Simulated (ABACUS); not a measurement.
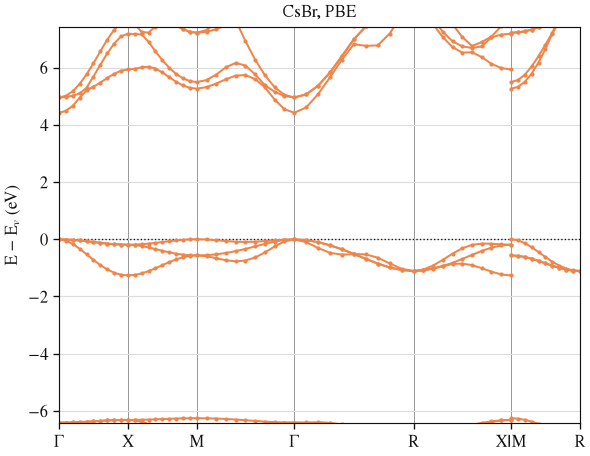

Describe the figure.

Band structure of CsCl-type CsBr, space group Pm-3m, 2 atoms in the cell (cubic a = 4.326 Å). Computed with ABACUS 3.10.1: PBE, PseudoDojo NC SR 0.5 PBE standard, no spin polarisation, no spin-orbit coupling, 680 eV cutoff, Fermi-Dirac smearing of 0.05 eV. Energies are counted from the top of the valence band.

The material is gapped. The gap along this path is 4.42 eV, from the valence-band top at M to the conduction-band bottom at Γ; the smallest direct gap, at Γ, is only slightly larger at 4.43 eV. At Γ the top valence band lies only 0.01 eV lower. The top valence level at M is a single band, not degenerate (spin aside). The direct gaps are 4.43 eV at Γ, 6.12 eV at X and 5.26 eV at M.

The density is read from an earlier self-consistent run, whose mesh may be coarse. Spin-orbit coupling is left out, which matters for Cs and Br. LDA, GGA and most meta-GGA functionals understate gaps.

Cost: the ABACUS run behind this (2 atoms in its input, one SCF iteration) took 5.5 s of wall time on 4 MPI ranks of Intel Xeon Platinum 8488C (Sapphire Rapids). Command: `OMP_NUM_THREADS=1 mpirun -np 4 abacus > log`. The host was shared, so the time is rough.
